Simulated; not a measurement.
System: AlN.

```
Al N
1.0
     2.98240    0.00000    0.00000
    -1.49120    2.58283    0.00000
     0.00000    0.00000    4.97840
Al N
2 2
Direct
  0.33333 0.66667 0.00169
  0.66667 0.33333 0.50169
  0.33333 0.66667 0.38331
  0.66667 0.33333 0.88331
```

Space group P6₃mc; changed on purpose from its base cell (strain -0.040 along x and y, +0.000 along z, atoms carried along); not relaxed (largest force 0.6 eV/Å); computed pressure about 21 GPa in this cell.

Computed with DFT r2SCAN, scalar-relativistic, plane waves, PAW.

Predict the valence pseudo-density and electron localisation function between the atoms.

Answer. Al–N (1.90 Å): ρ at the midpoint is about 0.67 e/Å³; the ELF peaks at about 0.90 between the atoms; a shared but strongly polarised pair.

Metal or insulator at this level of theory?

Answer. It is gapped, with a Kohn–Sham gap of 5.7 eV on the k-point mesh (the band edges may lie off the mesh, which would make the gap smaller).

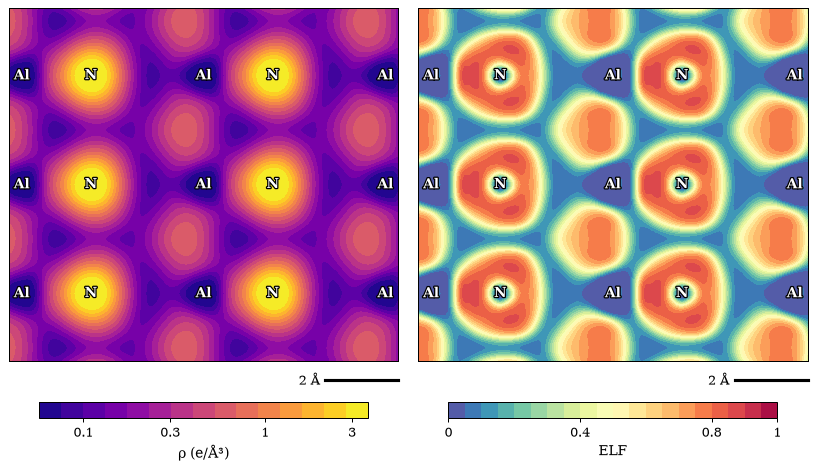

Computed valence pseudo-density and electron localisation function on the (11̄0) plane of the conventional cell, in this order. Atoms just off the plane (Al, 0.9 Å away and N, 0.9 Å away) can leave unmarked features too.

Core electrons are frozen (PAW), and the valence fields are smoothed inside the atomic spheres.

Timing: a run of the r2SCAN single point behind this (4 atoms in its input) needed 5.1 s (wall time) on 2 threads of Arm Neoverse V2, with a peak memory of 0.43 GiB. Launch command: `dft run input.yaml --threads 2 --pin off --max-ram 5120MiB --backend cpu --events-out ev --progress --plain --runs-dir out`. The host was shared with other jobs. The program was a development build.
